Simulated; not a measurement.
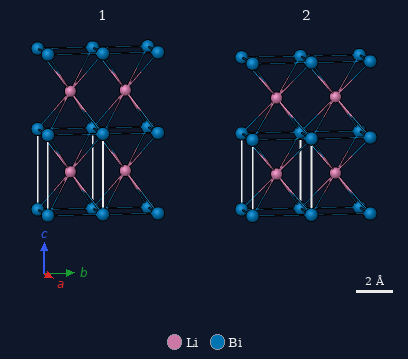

Two geometries of a crystal of LiBi (a generated structure, set up in P4/mmm), drawn at one scale. One is the start of a relaxation, the other its converged end. A ball-and-stick model of the cell of the calculation, repeated 1 × 2 × 2 with one cell outlined, seen from a free direction.

Computed with DFT PBE, scalar-relativistic, plane waves, PAW. Set-up: plane-wave cutoff 420 eV; k-point mesh 14 × 14 × 10; occupations gaussian; smearing width 0.1 eV; no spin polarisation; cell and atoms relaxed; force threshold 0.01 eV/Å; at most 60 steps.

Q: Which geometry has the lower energy?

A: Structure 2 is the relaxed one. Case: Na → Li on all its sites, cell and atoms relaxed. The atoms keep their places relative to the cell (all moves are under 0.005 Å). Cell: a = b 3.135 → 3.352 Å (+6.9 %), c 4.536 → 4.290 Å (−5.4 %). Volume +8.1 %. Some distances before and after: Bi–Bi 3.135 → 3.352 Å, Bi–Li 3.171 → 3.197 Å. The space group stays P4/mmm (No. 123). The energy falls by 82.9 meV per atom in 3 accepted moves (4 points after the start). All forces vanish by symmetry, so only the cell relaxes. Pressure: 5.67 GPa at the start and 0.02 GPa at the end. The SCF was repeated once at an unchanged geometry on a basis and grid sized afresh for the cell, which shifted the energy by 0.2 meV per atom at most. The run took about 20 core-seconds on a shared host.
